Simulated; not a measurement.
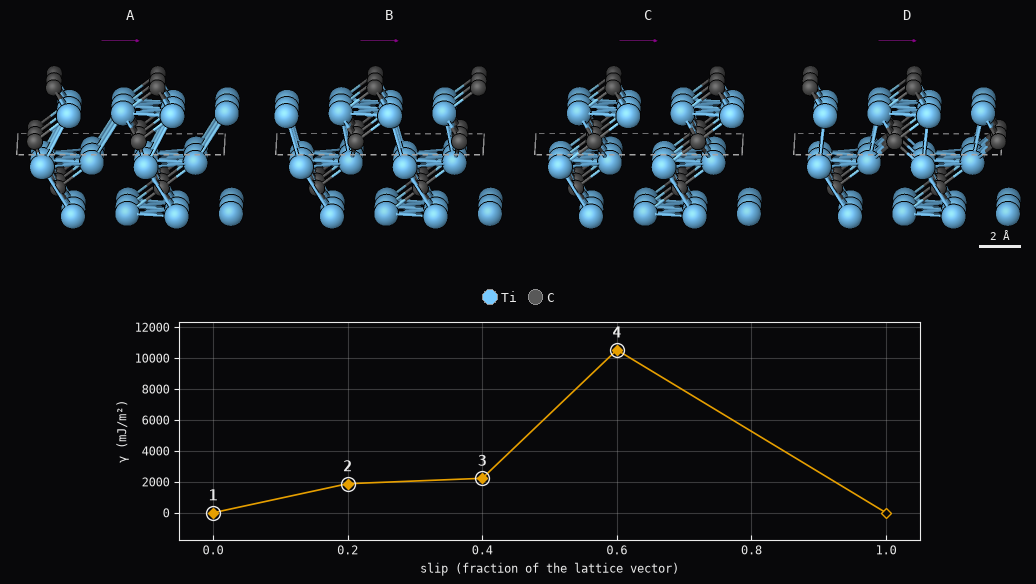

Solid Ti2C (R-3m): the crystal above a cut along the (0 1 2) plane of the conventional cell (between a plane of Ti below and one of C above, 1.22 Å apart) is slid rigidly by fractions of an in-plane lattice vector 5.09 Å long (a generalised stacking fault). One cut stands in each cell, which starts 9.9 Å high; nothing is relaxed, and the dashed outline marks the cut, the arrow on top the direction of slip. The frames are shuffled; the numbered points of the plot belong to them. Hollow markers are points alike by symmetry, not computed again. The picture is a ball-and-stick view of the layers on both sides of the cut, seen from the side, nearly along the cut plane.

All numbers below come from DFT PBEsol, scalar-relativistic, plane waves, PAW. Set-up: plane-wave cutoff 420 eV; k-point mesh 9 × 15 × 5; occupations gaussian; smearing width 0.15 eV; no spin polarisation. Energies (free energies at the smearing named) are counted from the relaxed crystal.

**Which frame belongs to which numbered point?**

Point 1 is frame C (the slip 0.00, 0 mJ/m²); 2 is frame B (the slip 0.20, 1881 mJ/m²); 3 is frame D (the slip 0.40, 2231 mJ/m²); 4 is frame A (the slip 0.60, 10530 mJ/m²). The curve starts and ends at zero, since a full lattice vector restores the crystal. Its highest computed point is 10530 mJ/m² at slip 0.60. The points are too sparse to place its extrema closely. Relaxation across the fault would lower the values.

Time and hardware: 4 of the runs behind this (PBEsol single point; inputs of 12 atoms) took 66 s to 2.1 min of wall time each, on 2 threads of Arm Neoverse V2. Launch command: `dft run input.yaml --threads 2 --pin off --max-ram 5120MiB --backend cpu --events-out ev --progress --plain --runs-dir out`. The hosts were shared, so the times are rough. The program was a development build.
